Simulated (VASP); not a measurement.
System: ZrRu.

Input

```
SYSTEM = ZrRu
PREC = Accurate
ENCUT = 520
EDIFF = 1E-6
ISMEAR = 0
SIGMA = 0.15
LREAL = .FALSE.
LASPH = .TRUE.
NELM = 100
ALGO = Fast
ISIF = 2
LWAVE = .FALSE.
LCHARG = .TRUE.
GGA = PS
LELF = .TRUE.
LVHAR = .TRUE.
NBANDS = 20
```

Launched as:

```sh
cat potpaw_PBE.64/Zr_sv/POTCAR potpaw_PBE.64/Ru_pv/POTCAR > POTCAR
mpirun -np 1 vasp_std > vasp.out
```

Below, planes, directions and counts refer to the conventional cell (a = 3.25 Å, b = 3.25 Å, c = 3.35 Å, α = 90.00°, β = 90.00°, γ = 90.00°).

Space group P4/mmm; changed on purpose from its base cell (strain +0.000 along x and y, +0.030 along z, atoms carried along); computed pressure about −8 GPa in this cell.

The calculation used VASP 6.6.1, Kohn-Sham DFT of a periodic cell, PBEsol, VASP PAW PBE potentials, recommended.

Question: What can the converged valence pseudo-density and electron localisation function tell about the bonding?

Answer: Zr–Ru (2.84 Å): ρ is about 0.29 e/Å³ halfway; the ELF is about 0.25 at the midpoint; no shared electron pair shows on this line.
Zr–Zr (3.25 Å): ρ at the midpoint is about 0.16 e/Å³; the ELF is about 0.20 at the midpoint: no localised pair shows between them.
Ru–Ru (3.25 Å): the density is about 0.23 e/Å³ at the midpoint; the ELF is about 0.45 at the midpoint.

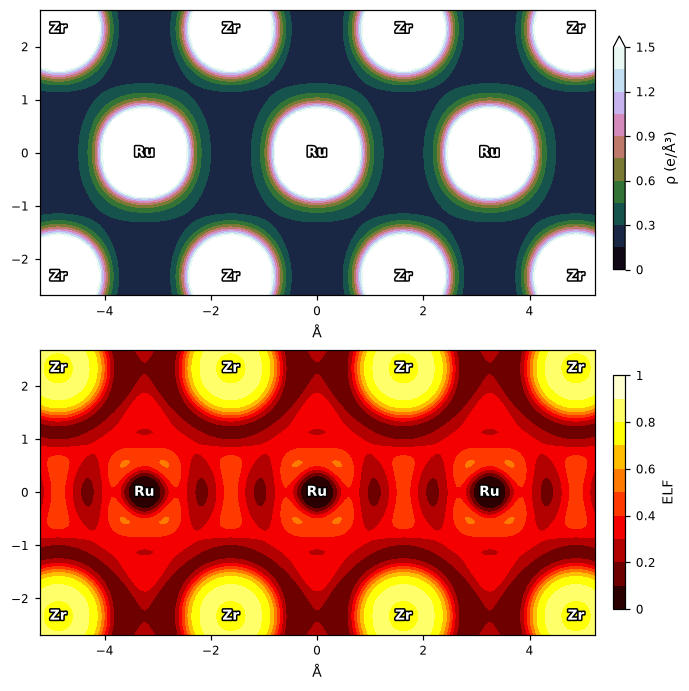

Computed valence pseudo-density and electron localisation function on the (101) plane of the conventional cell, in this order. 

Time and hardware: the PBEsol single point behind this (2 atoms in its input) took 73 s of wall time on one MPI rank of Intel Xeon 6975P-C (Granite Rapids). The host was shared with other jobs, which can slow a run.
